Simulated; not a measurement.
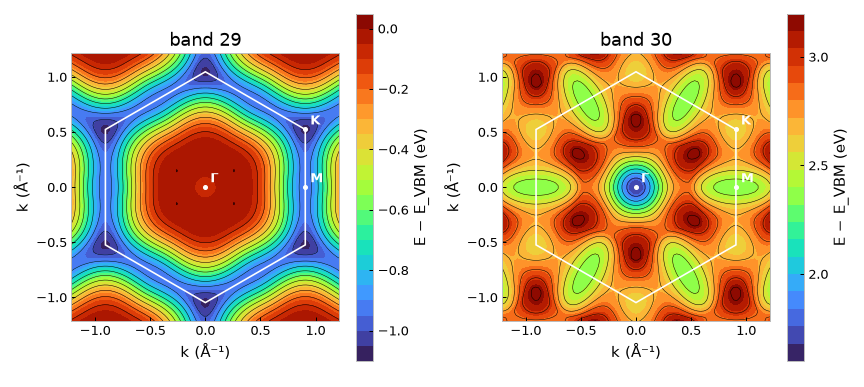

Two bands of one free-standing InSe layer cut from the bulk crystal (space group of the slab cell P-6m2) over the plane of the sheet: the highest mostly filled and the lowest mostly empty one.

All numbers here come from DFT PBE, scalar-relativistic, plane waves, PAW; levels and slopes on a dense k mesh at the converged density. No spin polarisation. k mesh for the levels: 66×66×1. Unrelaxed database geometry (largest force 0.3 eV/Å).

> Give both levels and their distance at the named points.

```tsv
point	lower band (eV)	upper band (eV)	distance (eV)
Γ	−0.08	1.66	1.74
K	−1.07	2.58	3.65
M	−0.94	2.34	3.27
```

> Where are the band edges of the whole zone?

The valence band has six equivalent maxima on the K–Γ line, nearly flat in one direction, with mass 2.22 mₑ across; the conduction band has one minimum at Γ, mass 0.18 mₑ in all directions. The gap is indirect, 1.66 eV at this level of theory (semilocal functionals give gaps that are too small, and can reorder valleys that lie close).

Spin-orbit coupling, left out here, can change the gap, its kind, the place of the band edges and the masses, since the compound holds In and Se.

Run time: the run behind this (4 atoms in its input) needed 2 min of wall time on one thread of AMD EPYC 9R45 (Zen 5), with a peak memory of 1.7 GiB. Launch command: `dft run input.yaml --threads 1 --pin off --max-ram 3072MiB --backend cpu --events-out ev --progress --plain --runs-dir out`. The host was shared, so the time is rough. The program was a development build.
